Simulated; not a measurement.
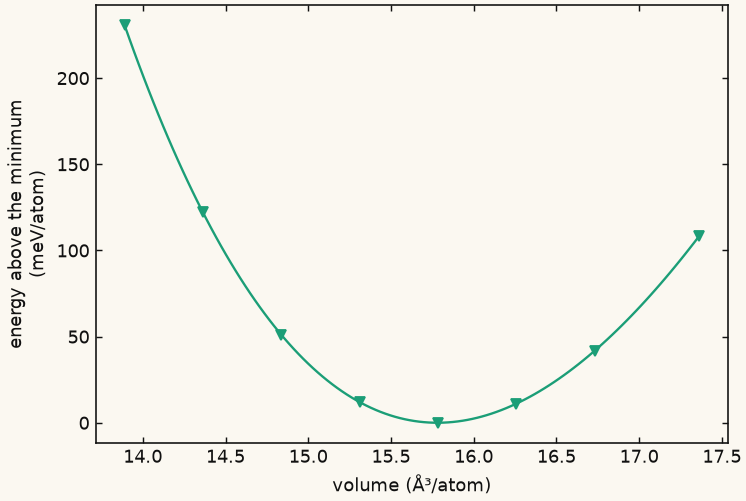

The figure shows the energy above the minimum against volume.

How it was computed, with an electronic-structure code: third-order Birch-Murnaghan fit to density functional energies at scaled volumes of the given relaxed cell, shape and atoms relaxed at each volume (as far as symmetry leaves them free); energies count from the fitted minimum; plane waves with PAW datasets, Γ-centred k mesh. Level: PBE, no spin polarisation.

**For which of these solids was it computed?**
A. BaGa₂H₂, P-3m1 (No. 164)
B. Mo, Im-3m (No. 229)
C. RhO₂, P4_2/mnm (No. 136)

B, Mo: energy above the minimum from 0.0 meV/atom to 230.7 meV/atom, V0 15.78 Å³/atom, B0 260 GPa. The others give: BaGa₂H₂, energy above the minimum from 0.0 meV/atom to 38.2 meV/atom, V0 17.74 Å³/atom, B0 38.5 GPa; RhO₂, energy above the minimum from 0.0 meV/atom to 142.2 meV/atom, V0 10.62 Å³/atom, B0 232 GPa.

For RhO₂, limits of the calculation: no spin polarisation, a magnetic state may lie lower.

Cost: 24 of the runs behind this took 1.9 to 77 s of wall time each (median 42 s), on one thread of Arm Neoverse V1 or Arm Neoverse V2. The hosts were shared with other jobs. The program was a development build.
